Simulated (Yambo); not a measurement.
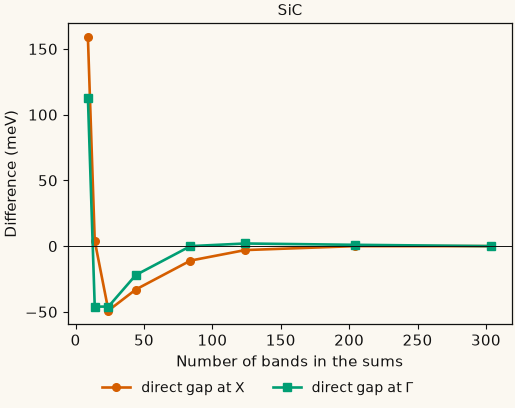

G0W0 gaps of zincblende SiC, space group F-43m (No. 216), 2 atoms in the primitive cell (cubic a = 4.358 Å) as the number of bands in the sums is raised, all else fixed. The plot shows differences from the last run. The smallest gap over the k points of the last run is less than these: 2.05 eV. Method: PBE, SG15 PBE 1.2, no spin polarisation, no spin-orbit coupling, 4×4×4 k mesh, 952 eV cutoff, fixed occupations (Yambo); in the last run, G0W0 with frequency dependence of W plasmon pole, bands in the response 304, bands in the self-energy 304, cutoff of the response matrix 8 Ry and cutoff of exchange and Vxc 70 Ry.

How well are these gaps converged with the number of bands in the sums?

Answer. The direct gap at X starts +159 meV from the last run and stays within 10 meV of it from 124 on. The direct gap at Γ starts +113 meV from the last run and stays within 10 meV of it from 84 on. This holds at the response cutoff of these runs; a larger one needs more bands. The approach isn't monotonic.

```
number of bands in the sums  direct gap at X (eV)  direct gap at Γ (eV)
                          9                 5.691                 7.277
                         14                 5.536                 7.118
                         24                 5.483                 7.118
                         44                 5.499                 7.142
                         84                 5.521                 7.164
                        124                 5.529                 7.166
                        204                 5.532                 7.165
                        304                 5.532                 7.164
```

The k mesh is coarse (spacing up to 0.62 Å⁻¹), so the values aren't converged. The settings that aren't varied aren't converged either.

Time and hardware: 8 timed runs behind this (inputs of 2 atoms) took 4.8 to 86 s of wall time each (median 19 s), on one thread of Arm Neoverse V2. The hosts were shared with other jobs, which can slow a run. The ground-state runs before Yambo's aren't counted.
